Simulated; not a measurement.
The calculation's input:

```
crystal:
  lattice:
    - [0.0, 2.679939044, 2.679939044]
    - [2.679939044, 0.0, 2.679939044]
    - [2.679939044, 2.679939044, 0.0]
  atoms:
    - { symbol: Co, position: [0.0, 0.0, 0.0] }
    - { symbol: Si, position: [0.25, 0.25, 0.25] }
    - { symbol: Si, position: [0.75, 0.75, 0.75] }
basis:
  ecutwfc: 420
kpoints:
  mp_grid: { grid: [14, 14, 14] }
  band_path:
    path:
      - [[0.0, 0.0, 0.0], [0.5, 0.0, 0.5], [0.625, 0.25, 0.625]]
      - [[0.375, 0.375, 0.75], [0.0, 0.0, 0.0], [0.5, 0.5, 0.5], [0.5, 0.25, 0.75], [0.5, 0.0, 0.5]]
    npoints: 14
hamiltonian:
  xc: pbe
scf:
  occupations: { method: gaussian, width: 0.1 }
  n_extra_bands: 7
output:
  forces: true
  stress: true
  eigenvalues: true
  populations: true
  dos: { projected: true, de: 0.02, nscf_kmesh: { grid: [17, 17, 17] } }
  bader: true
  write_density: true
  write_potential: true
  elf: true
  volumetric_format: npy
```

Run with:

```sh
dft run input.yaml --threads 1 --pin off --max-ram 2560MiB --backend cpu --events-out ev --progress --plain --runs-dir out
```

Below, planes, directions and counts refer to the conventional cell (a = 5.36 Å, b = 5.36 Å, c = 5.36 Å, α = 90.00°, β = 90.00°, γ = 90.00°).

Space group Fm-3m; a structure taken from a database or generated by program, which may or may not match a known phase; computed without spin polarisation.

Theory: DFT PBE, scalar-relativistic, plane waves, PAW.

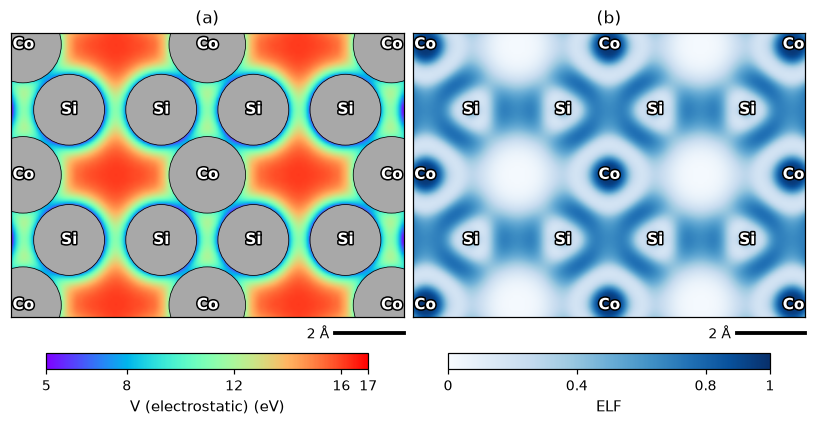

CoSi2. (a) electrostatic potential energy of an electron; (b) electron localisation function on the (101) plane of the conventional cell. Grey discs cover the atomic cores in the potential map.

In a PAW calculation such maps are meaningful between the atoms, not at the nuclei.

> Read the bonding off the picture.

- The section cuts through Co and Si sites.
- Co–Si (2.32 Å): the ELF peaks at about 0.75 in the valence shell of Si, 0.9 Å from its nucleus, and is about 0.50 at the midpoint.
- The features right at Co lie inside the PAW spheres, where the map follows smoothed inner orbitals and isn't to be read closely.
- Outside the cores the potential energy rises away from the atoms and is highest about 2.3 Å from the nearest atoms; its zero is arbitrary.

> Which way does charge flow, and how much by Bader's partition?

Electrons move from Si towards Co. Bader charges: Co −0.97 and Si +0.48 e.

> Does the calculation make it a metal, or give it a gap?

It is gapless in this calculation (a metal or semimetal).

Run time: the PBE single point behind this (3 atoms in its input) took 30 s on one thread of AMD EPYC 9R45 (Zen 5), with a peak memory of 0.4 GiB. The host was shared with other jobs. The program was a development build.
